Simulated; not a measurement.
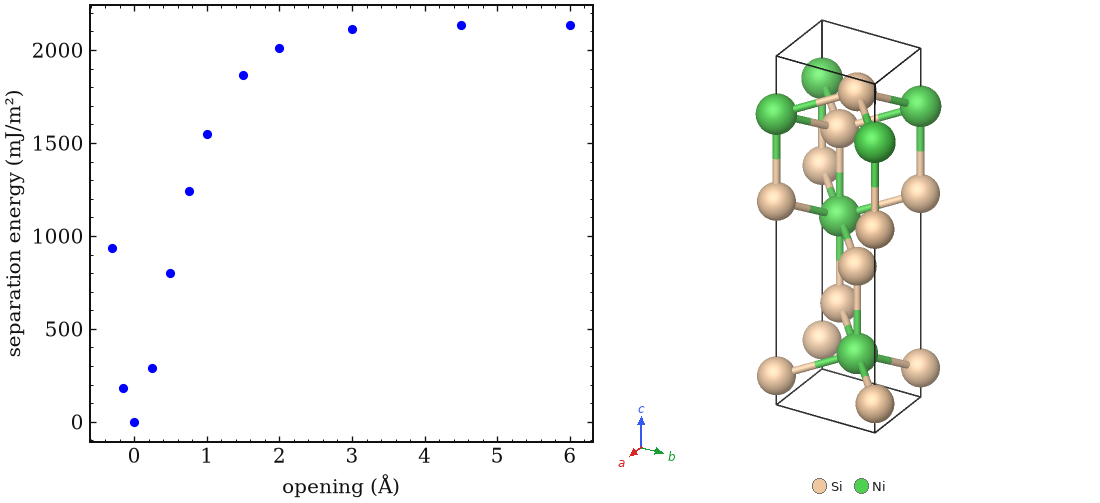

The picture above shows the separation energy against opening for Si₂Ni, space group Fm-3m (No. 225). The cell is drawn beside the plot.

Starting cell:
```
CELL_PARAMETERS angstrom
2.72341 -2.72341 0.00000
2.72341 0.00000 -2.72341
5.44683 5.44683 5.44683
ATOMIC_POSITIONS crystal
Si 0.66667 0.66667 0.41668
Si 0.00000 0.00000 0.08335
Si 0.33333 0.33333 0.75002
Si 0.66667 0.66667 0.91668
Si 0.00000 0.00000 0.58335
Si 0.33333 0.33333 0.25002
Ni 0.00000 0.00000 0.83335
Ni 0.33333 0.33333 0.50002
Ni 0.66667 0.66667 0.16668
```

Method: rigid opening of a crystal across a plane by lengthening cell vector c along the normal, one cut a cell, unrelaxed, by plane-wave density functional theory with PAW datasets, free energies less that of the undisturbed cell; scalar-relativistic. Level: PBE, no spin polarisation.

```json
{"setting": "wave cutoff", "value": "420 eV"}
{"setting": "k mesh", "value": "14×14×5"}
{"setting": "occupations", "value": "Gaussian"}
{"setting": "smearing width", "value": "0.15 eV"}
{"setting": "k shift", "value": "(0, 0, 0) (mesh steps)"}
{"setting": "start", "value": "relaxed"}
{"setting": "height of the cut", "value": "0 (fraction of cell vector c)"}
```

### What work of separation does the curve reach?

The energy levels off at about 2140 mJ/m², the work of separating the two rigid halves, or 1070 mJ/m² for each new face on average.

### Does the undistorted structure sit at the bottom of the curve?

Yes: the energy rises on both sides of the starting structure, which is therefore a minimum along this path.

Note: no spin polarisation, a magnetic state may lie lower.

The computed values:

```csv
opening (Å),separation energy (mJ/m²)
-0.30,936.9
-0.15,183.7
0.00,0.0
0.25,291.7
0.50,801.9
0.75,1243.6
1.00,1549.5
1.50,1863.1
2.00,2009.2
3.00,2111.8
4.50,2132.8
6.00,2135.6
```

Time and hardware: 12 of the runs behind this (PBE single point; inputs of 9 atoms) took 22 to 53 s of wall time each (median 29 s), on 2 threads of Arm Neoverse V1. Launch command: `dft run input.yaml --threads 2 --pin off --max-ram 5120MiB --backend cpu --events-out ev --progress --plain --runs-dir out`. The hosts were shared with other jobs. The program was a development build.
